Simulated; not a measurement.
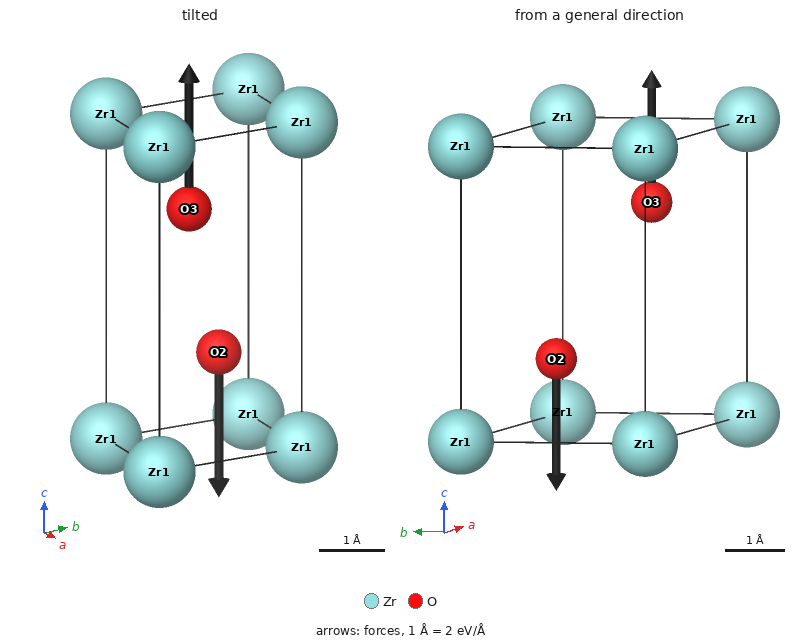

The image is a spheres-only drawing of a crystal, viewed slightly off an axis and from a general direction. Thin lines show the simulation cell, with boundary atoms drawn in all their periodic places. The arrows are the computed forces on the atoms.

System: ZrO2. Run with an electronic-structure code, DFT PBE, scalar-relativistic, plane waves, PAW and these settings: wavefunction cutoff 420 eV, a 9×9×6 sampling of the Brillouin zone, Gaussian smearing of 0.02 eV, no spin polarisation.

> Is the structure at a minimum of the energy?

No. The atoms still feel forces of up to about 3.9 eV/Å, far above a usual threshold of 0.01 to 0.03 eV/Å.

> Where is the maximum force, and how large is it?

O2 and O3, about 3.9 eV/Å.

Its origin is a structure as deposited in the Crystallography Open Database, with elements exchanged, so it need not be a known form of the compound. The cell was then strained or its atoms displaced on purpose. The program was used for an electronic-structure calculation on it.

The PBE single point behind this (3 atoms in its input) needed 6.5 s of wall time on one thread (processor not recorded). Launch command: `dft run input.yaml --threads 1 --pin off --max-ram 1331MiB --backend cpu --events-out ev --progress --plain --runs-dir out`. The program was a development build.
